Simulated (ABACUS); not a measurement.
## Energy of Mg along an even scaling of the cell

System: Mg (2 atoms in the cell).
Method: Kohn-Sham DFT of a periodic cell, PBE, PseudoDojo NC SR 0.4.1 PBE standard, no spin polarisation (ABACUS 3.10.1).

The 7 runs differ only in the geometry, by an even scaling of the cell at fixed fractional positions. The structure derives from an entry of the Crystallography Open Database.

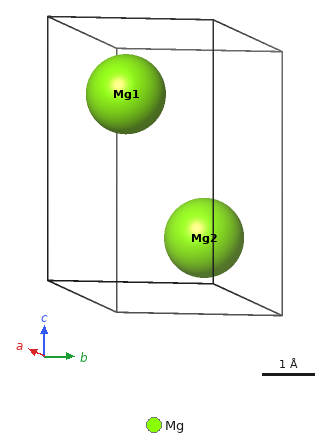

Figure 1. The structure of run 4 (spheres-only view of the cell of the calculation, seen at an oblique angle; atoms are numbered from 1 in the order of the input).

## Input of run 4
```
INPUT_PARAMETERS
suffix              Mg
calculation         scf
basis_type          pw
pseudo_dir          ./
symmetry            1
dft_functional      pbe
ecutwfc             84
pseudo_rcut         10
nspin               1
nbands              14
ks_solver           dav
smearing_method     fd
smearing_sigma      0.00367493
scf_thr             1e-08
scf_nmax            100
mixing_type         broyden
mixing_beta         0.7
cal_force           1
cal_stress          1
kpar                4
```

## File STRU of run 4
```
ATOMIC_SPECIES
Mg 24.3050 Mg.upf

LATTICE_CONSTANT
1.8897261246

LATTICE_VECTORS
3.2093000000 0.0000000000 0.0000000000
-1.6046500000 2.7793353284 0.0000000000
0.0000000000 0.0000000000 5.2103000000

ATOMIC_POSITIONS
Direct

Mg
0.0
2
0.6666666667 0.3333333333 0.7500000000 1 1 1
0.3333333333 0.6666666667 0.2500000000 1 1 1
```

## File KPT of run 4
```
K_POINTS
0
Gamma
10 10 5 0 0 0
```

Command:
```bash
OMP_NUM_THREADS=1 mpirun -np 4 abacus > log
```

Run 2 differs from it as follows:
```diff
-3.2093000000 0.0000000000 0.0000000000
--1.6046500000 2.7793353284 0.0000000000
-0.0000000000 0.0000000000 5.2103000000
+3.1659257641 0.0000000000 0.0000000000
+-1.5829628820 2.7417721382 0.0000000000
+0.0000000000 0.0000000000 5.1398819084
```

## Results, with one run withheld

| run | volume per atom (Å³) | free energy per atom, from the lowest run given (meV) | pressure (GPa) |
| --- | --- | --- | --- |
| 1 | 21.843 | 7.21 | 2.05 |
| 2 | 22.308 | ? | ? |
| 3 | 22.772 | 0.12 | 0.37 |
| 4 | 23.237 | 0.00 | −0.35 |
| 5 | 23.702 | 1.86 | −1.00 |
| 6 | 24.167 | 5.51 | −1.58 |
| 7 | 24.631 | 11.06 | −2.11 |

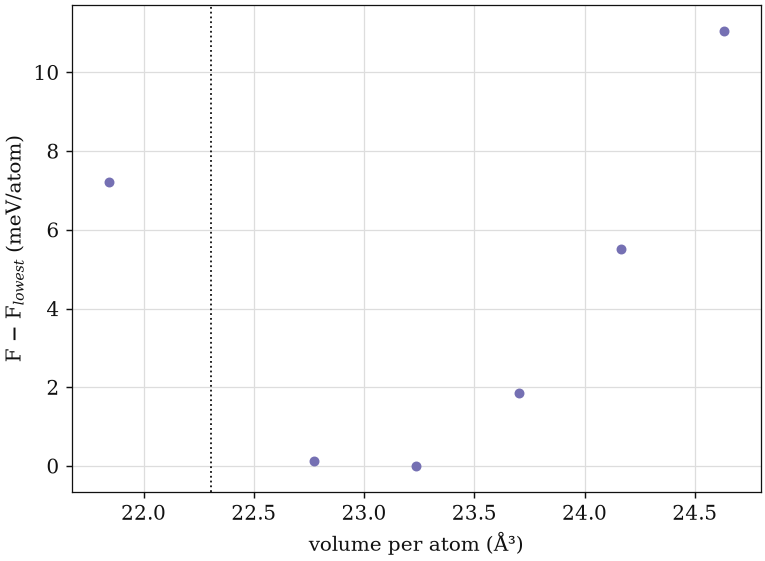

Figure 2. Free energy per atom of the runs given; the dotted line marks run 2.

Fit the runs given and predict run 2.

A cubic polynomial in V^(−2/3) (the Birch–Murnaghan form), fitted to the 6 runs given, misses them by at most 0.05 meV per atom. With x = V^(−2/3) − 0.12237 Å⁻², it reads F = 0.27463 − 861.19 x + 3.8593e+05 x² − 2.0802e+06 x³ (meV per atom). At run 2 it gives 2.50 meV per atom, and the run itself gives 2.45. The slope of the fit gives a pressure −dF/dV of 1.21 GPa there, and the run prints 1.17 GPa. The fit has its minimum at 23.042 Å³ per atom, where V d²F/dV² gives 35.7 GPa. Cell shape and fractional positions are held, so this is the stiffness under even scaling; the relaxed bulk modulus wasn't computed.

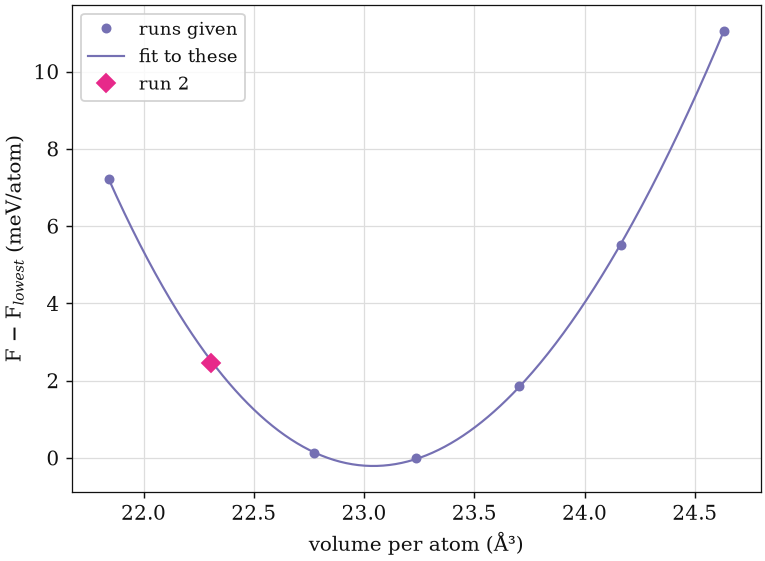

Figure 3. The fit and the withheld run.

## Some lines of the output (run 2)
```
[...]
                          Volume (Bohr^3) = 301.08
                             Volume (A^3) = 44.6154
 E_Fermi        0.4350144371         5.9186750573
 E_Fermi        0.4324369402         5.8836064119
 E_Fermi        0.4314061783         5.8695821779
 E_Fermi        0.4313996251         5.8694930159
 E_Fermi        0.4313952571         5.8694335871
 E_KS(sigma->0) -237.5836395188      -3232.4912490339
 E_Fermi        0.4313984319         5.8694767817
 final etot is -3232.4969241 eV
 EFERMI = 5.8694767817 eV
 TOTAL-PRESSURE: 11.710070 KBAR
 !FINAL_ETOT_IS -3232.4969241250732921 eV
```

Timing: 7 timed runs behind this (PBE equation of state; inputs of 2 atoms) took 13 to 19 s of wall time each (median 16 s), on 4 MPI ranks of Intel Xeon Platinum 8259CL (Skylake/Cascade Lake). The hosts were shared, so the times are rough.
